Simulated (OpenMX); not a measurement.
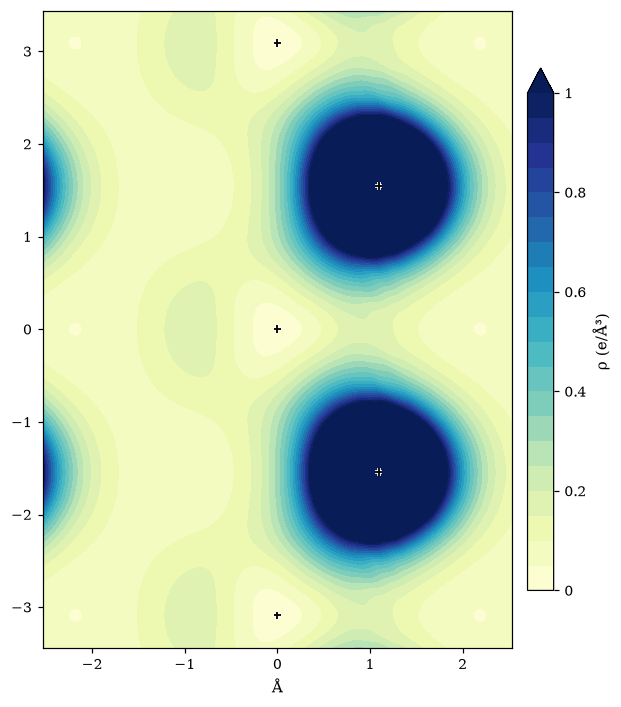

The valence pseudo-density on a plane through atoms (crosses mark nuclei in the plane).

Computed with OpenMX, Kohn-Sham DFT of a periodic cell, PBE, OpenMX 2013 PBE set.

Candidates:
A. Ir, a = 3.83 Å, b = 3.83 Å, c = 3.83 Å, α = 90.00°, β = 90.00°, γ = 90.00°. Space group Fm-3m; computed pressure about 14 GPa in this cell.
B. AlN, a = 4.37 Å, b = 4.37 Å, c = 4.37 Å, α = 90.00°, β = 90.00°, γ = 90.00°. Space group F-43m; a cell that goes back to a database of computed crystals (as listed there, or changed since), not necessarily the ambient phase; computed pressure about 3 GPa in this cell.
C. Mo (slab), a = 2.85 Å, b = 2.85 Å, c = 25.07 Å, α = 90.00°, β = 90.00°, γ = 90.00°. Not relaxed (largest force 0.3 eV/Å).

> Which candidate gave the map?

Candidate B: AlN on the (011) plane of the conventional cell, which holds Al and N. Al–N (1.89 Å): ρ at the midpoint is about 0.65 e/Å³.

Wall time of the runs: PBE band structure (2 runs), 98 s to 2.3 min each on one thread of Arm Neoverse V1; PBE single point (6 atoms), 4.8 min on one thread of Arm Neoverse V2. This isn't a like-for-like benchmark. The hosts were shared with other jobs, which can slow a run.
